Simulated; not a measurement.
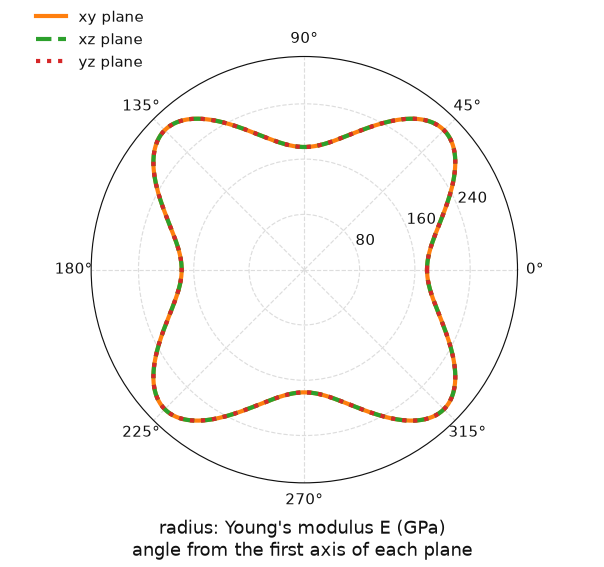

Computed with an electronic-structure code: plane-wave DFT, no spin polarisation; elastic constants in Voigt order on the axes of the given cell. Level: LDA.

k mesh 9×9×9; occupations fixed; potentials built-in PAW; wave cutoff 420 eV; density cutoff 1680 eV; program settings xc grid level 1.

The given structure:
```xyz
2
Lattice="0.0000 2.2535 2.2535 2.2535 0.0000 2.2535 2.2535 2.2535 0.0000" Properties=species:S:1:pos:R:3 pbc="T T T"
Ga    0.0000    0.0000    0.0000
N     1.1268    1.1268    1.1268
```

**Figure.** Young's modulus as a function of direction in the xy, xz and yz planes for GaN, space group F-43m (No. 216).

Over all directions E runs from 178 to 358 GPa, a ratio of 2.0. E is 178 GPa along x, y and z alike, and 358 GPa along the body diagonal x + y + z. The Hill averages are K = 174 GPa and G = 111 GPa; K/G = 1.57.

Keep in mind: cell stressed by over 3 GPa.

Timing: the LDA elastic-constant run behind this (2 atoms in its input) took 7.7 s of wall time on 2 threads of Intel Xeon Platinum 8581C (Emerald Rapids), with a peak memory of 0.42 GiB. The host was shared, and the program was a development build.
